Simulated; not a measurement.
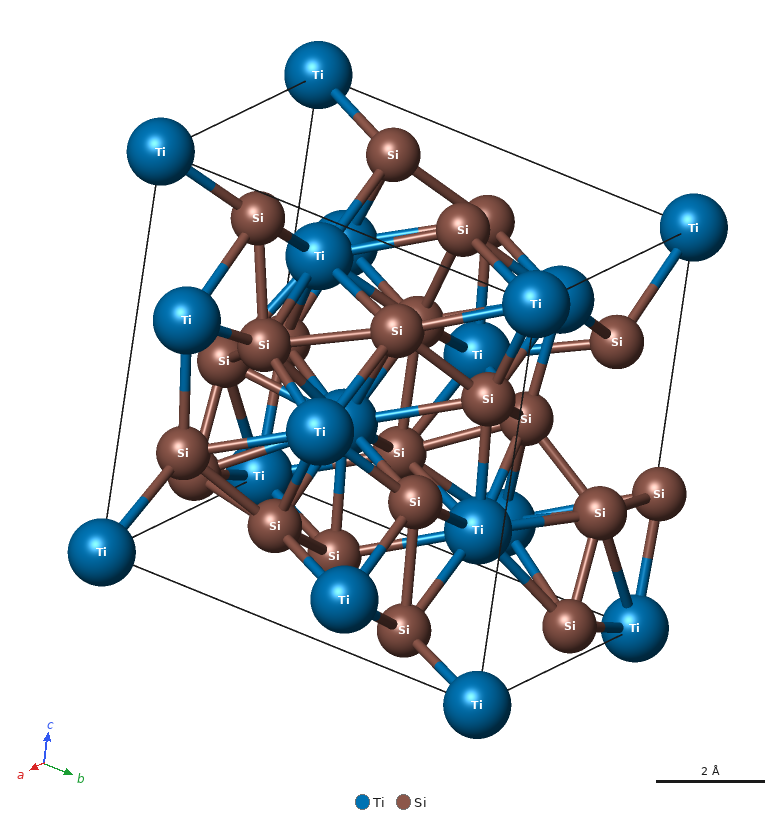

Crystal structure, ball-and-stick style, seen slightly off an axis. One simulation cell is framed, with atoms on its boundary repeated. Cell: a = 7.650 Å, b = 7.650 Å, c = 7.650 Å, α = 102.13°, β = 111.97°, γ = 114.56°.

It has the composition Ti$_{8}$Si$_{17}$. Space group: P1, with no symmetry beyond the lattice. It has 25 atoms to the cell (8 Ti, 17 Si).

Provenance: a structure as deposited in the Crystallography Open Database, repeated into a supercell with a point defect put in. Later steps of the study changed the cell or its atoms. The atoms were relaxed in a fixed cell with the program, DFT PBE, scalar-relativistic, plane waves, PAW.

Timing: the PBE relaxation behind this took 6.1 min (wall time) on 4 threads of Intel Xeon Platinum 8488C (Sapphire Rapids). Shared host; development build.
